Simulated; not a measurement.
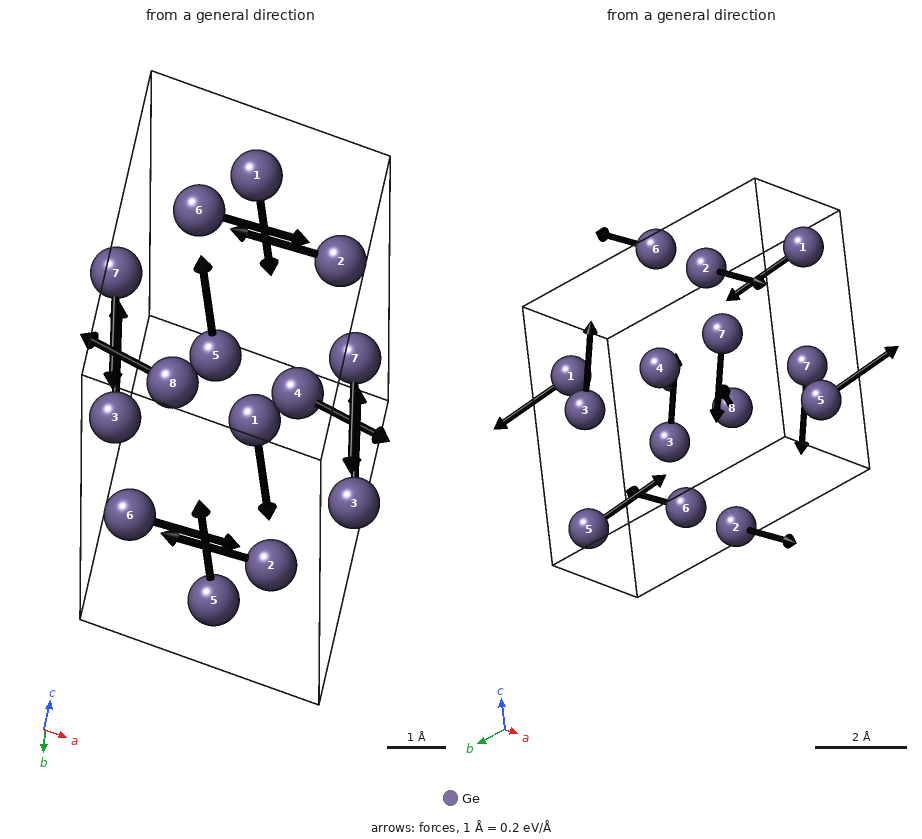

Drawn in the spheres-only manner and seen from two general directions. The simulation cell is outlined; an atom on or near a face, edge or corner is repeated at each equivalent position. The arrows are the computed forces on the atoms.

System: Ge. Theory: DFT PBEsol, scalar-relativistic, plane waves, PAW. Numerical settings: an energy cutoff of 420 eV, k-points on an 8×8×8 grid, Gaussian smearing of 0.15 eV, no spin polarisation.

Are the forces small enough to call this converged?

Answer. No. The atoms still feel forces of up to about 0.34 eV/Å, far above a usual threshold of 0.01 to 0.03 eV/Å.

Starting structure: a structure listed in the Materials Project. The cell was then strained or its atoms displaced on purpose. A calculation with the program used it as input.

Run time: the PBEsol single point behind this (8 atoms in its input) took 11 s of wall time on 2 threads of AMD EPYC 9R45 (Zen 5), with a peak memory of 0.96 GiB. The host was shared with other jobs. The program was a development build.
